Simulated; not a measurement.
System: TiZn₃, space group Pm-3m (No. 221).

Starting cell:
```yaml
crystal:
  lattice:
    - [3.80805, 0.00000, 0.00000]
    - [0.00000, 3.80805, 0.00000]
    - [0.00000, 0.00000, 3.80805]
  atoms:
    - { symbol: Ti, position: [0.00000, 0.00000, 0.00000] }
    - { symbol: Zn, position: [0.00000, 0.50000, 0.50000] }
    - { symbol: Zn, position: [0.50000, 0.00000, 0.50000] }
    - { symbol: Zn, position: [0.50000, 0.50000, 0.00000] }
```

Calculation: mode Grüneisen parameters, minus d ln(frequency) over d ln(volume), from cells at 0.98 and 1.02 times the rest volume with shape and atoms relaxed, modes matched by rank; plane waves with PAW datasets, Γ-centred k mesh. Level: LDA, no spin polarisation.

```json
{"setting": "wave cutoff", "value": "420 eV"}
{"setting": "k mesh", "value": "12×12×12"}
{"setting": "occupations", "value": "Fermi–Dirac"}
{"setting": "smearing width", "value": "0.15 eV"}
{"setting": "phonon method", "value": "linear response"}
{"setting": "q mesh", "value": "1×1×1"}
```

What does the calculation give for the mode Grüneisen parameters against frequency?

They run from 1.78 to 2.02; none is negative, so every mode shown stiffens under compression.

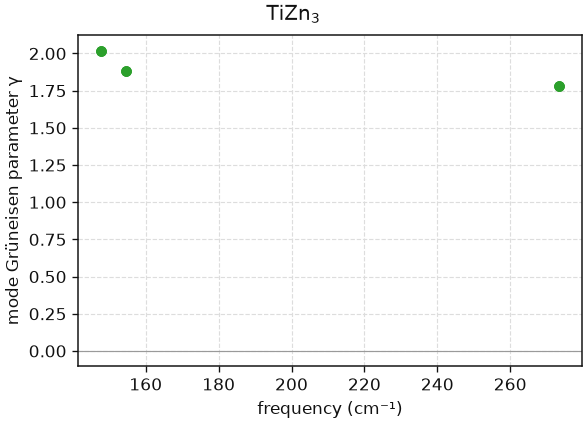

Note: metal sensitive to the k mesh.

Wall time of the runs: LDA single point (2 runs, 4 atoms), 8.3 to 9.9 s each; LDA cell relaxation (4 atoms), 36 s; LDA phonon run (3 runs), 4.6 to 4.8 min each. They ran on one thread of Arm Neoverse V1. Each time covers all that its run computed. The hosts were shared, and the program was a development build.
